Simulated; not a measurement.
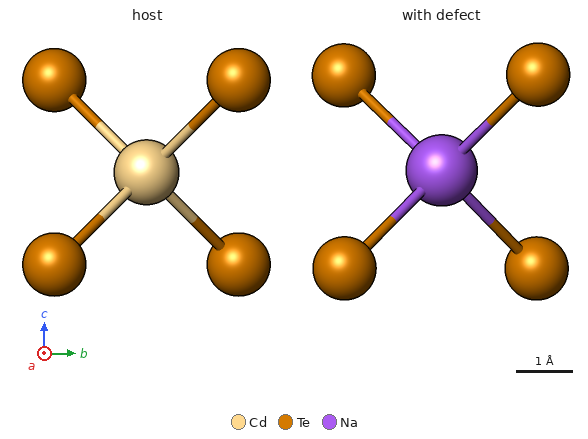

Left: perfect CdTe. Right: the same region with one point defect, after relaxing the atoms in a supercell of 32 sites. The picture is a ball-and-stick view of the atoms within 4.6 Å of one point, in a slice 3.4 Å thick across the line of sight, seen along the a axis.

These are results of DFT PBE, scalar-relativistic, plane waves, PAW, not measurements. Settings: plane-wave cutoff 420 eV; k-point mesh 2 × 2 × 2; occupations gaussian; smearing width 0.01 eV; mesh shifted by (0.5, 0.5, 0.5); collinear spin. The cell is small and the k-mesh coarse, so the numbers are rough. The axes drawn are those of the host's conventional cell.

> What kind of defect was made?

A cadmium atom is replaced by sodium.

The charge state of the cell is 0.

> How does the lattice respond?

In the host the Cd atom has 4 Te at 2.87 Å; the Na atom ends with 4 Te at 3.00 to 3.01 Å. Of the host's atoms, a tellurium atom moves furthest from its site, by 0.16 Å.

Wall-clock times with 32 atoms in the input, where recorded: PBE single point, 37 s; PBE relaxation, 20 min. They ran on 4 threads of Intel Xeon at 2.7 GHz. Each time covers all that its run computed. The machines were shared with other jobs. The program was a development build.
